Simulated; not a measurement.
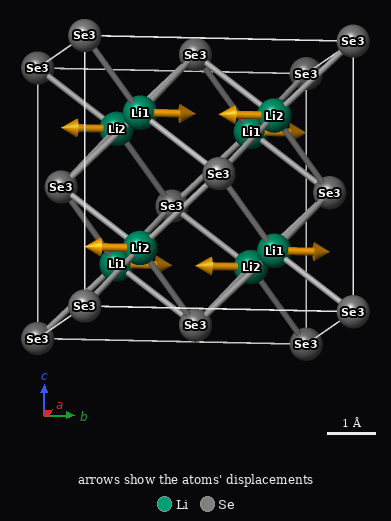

Phonons of crystalline Li₂Se relaxed at 4 GPa, space group Fm-3m (No. 225), at the zone centre. The optical levels lie at 336 (×3), 395 (×3) cm⁻¹. One mode is drawn. Displacements are drawn as orange arrows; their common scale and sign are arbitrary. Style: ball-and-stick. Shown: the conventional cell (4 times the calculation's cell), from a free direction. Lengths and directions refer to the drawn axes.

All numbers below come from an electronic-structure code, DFT PBEsol, scalar-relativistic, plane waves, PAW. Set-up: plane-wave cutoff 420 eV; k-point mesh 8 × 8 × 8; occupations fixed; target pressure 4 GPa; no spin polarisation.

Frequencies are those without the non-analytic (LO–TO) term.

Which of these frequencies is the drawn mode's?

Answer. The level at 395 cm⁻¹. This is the T₂g mode (triply degenerate; one member of the set is drawn), the highest optical level, Raman-active by symmetry. The Se atoms stay at rest; atoms of one kind move against one another, with no net shift of their sublattice.

Run time: the PBEsol phonon run behind this took 99 s of wall time on one thread (processor not recorded). Launch command: `dft run input.yaml --threads 1 --pin off --max-ram 1228MiB --backend cpu --events-out ev --progress --plain --runs-dir out`. The program was a development build.
